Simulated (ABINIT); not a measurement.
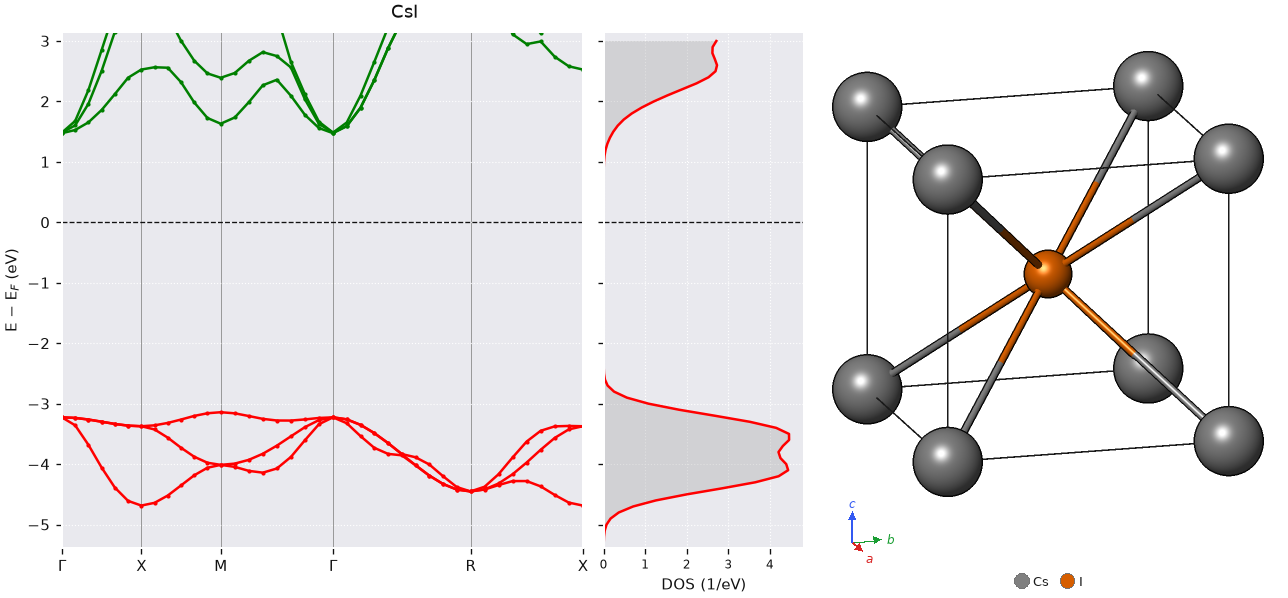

Band structure and density of states, beside the structure. Energies are counted from the Fermi level. The DOS curve is built from the levels of the k mesh with Gaussians 0.55 eV wide, which also blur the band edges; ripples of that width can come from the mesh.

The ABINIT input:

```
# Datasets: ground state, then fixed potential
ndtset 2

# Pseudopotentials
pp_dirpath "./"
pseudos "Cs.GGA_PBE-dft.xml, I.GGA_PBE-dft.xml"

# Structure
acell 8.6298122933 8.6298122933 8.6298122933
rprim
     1.0000000000     0.0000000000     0.0000000000
     0.0000000000     1.0000000000     0.0000000000
     0.0000000000     0.0000000000     1.0000000000
ntypat 2
znucl 55 53
natom 2
typat 1 2
xred
     0.0000000000     0.0000000000     0.0000000000
     0.5000000000     0.5000000000     0.5000000000

# Plane-wave basis
ecut 18.0
pawecutdg 36.0

# Exchange and correlation
ixc -497498
usekden 1
pawxcdev 0

# Bands and occupations
occopt 3
tsmear 0.00183747

# SCF cycle
nstep 100

# Output
iomode 3
prtwf 0
prteig 0
prtebands 0
enunit 1
prtden1 1
prtkden1 1

# Dataset 1
kptopt1 1
ngkpt1 6 6 6
nshiftk1 1
shiftk1 0.0 0.0 0.0
nband1 17
tolvrs1 1.0e-7

# Dataset 2: bands along G-X-M-G-R-X
iscf2 -2
getden2 1
getkden2 1
nband2 23
nbdbuf2 4
tolwfr2 1.0e-11
kptopt2 -5
ndivsm2 6
prteig2 1
kptbounds2
     0.0000000000     0.0000000000     0.0000000000
     0.0000000000     0.5000000000     0.0000000000
     0.5000000000     0.5000000000     0.0000000000
     0.0000000000     0.0000000000     0.0000000000
     0.5000000000     0.5000000000     0.5000000000
     0.0000000000     0.5000000000     0.0000000000
```

System: CsCl-type CsI, space group Pm-3m (No. 221), 2 atoms in the cell.

Method: r2SCAN, unnamed-code PAW PBE default generated set, frozen core, no spin polarisation, no spin-orbit coupling, 6×6×6 k mesh, 490 eV cutoff, Fermi-Dirac smearing of 0.05 eV (ABINIT 10.8.3 (patched build)).

Q: Is there a gap? Give its size, its kind and where the band edges lie.

A: The material is gapped. The gap along this path is 4.62 eV and indirect, from the valence-band top at M to the conduction-band bottom at Γ; the smallest direct gap is 4.70 eV, at Γ. At Γ the top valence band lies only 0.08 eV lower.

Q: Where is the tallest peak of the filled states in the window?

A: Within the window shown, the tallest peak of the filled states lies 0.5 eV under the valence-band top, at about 4.5 states per eV and cell.

Q: How many bands meet at the valence-band top?

A: The top valence level at M is a single band, not degenerate (spin aside).

The PAW data sets were made with another functional. Spin-orbit coupling is left out, which matters for Cs and I. LDA, GGA and most meta-GGA functionals understate gaps.

Timing: the r2SCAN band structure behind this (2 atoms in its input) took 80 s (wall time) on 4 MPI ranks of Arm Neoverse V2. Command: `mpirun --bind-to none -np 4 abinit run.abi > log 2>&1`. The host was shared, so the time is rough.
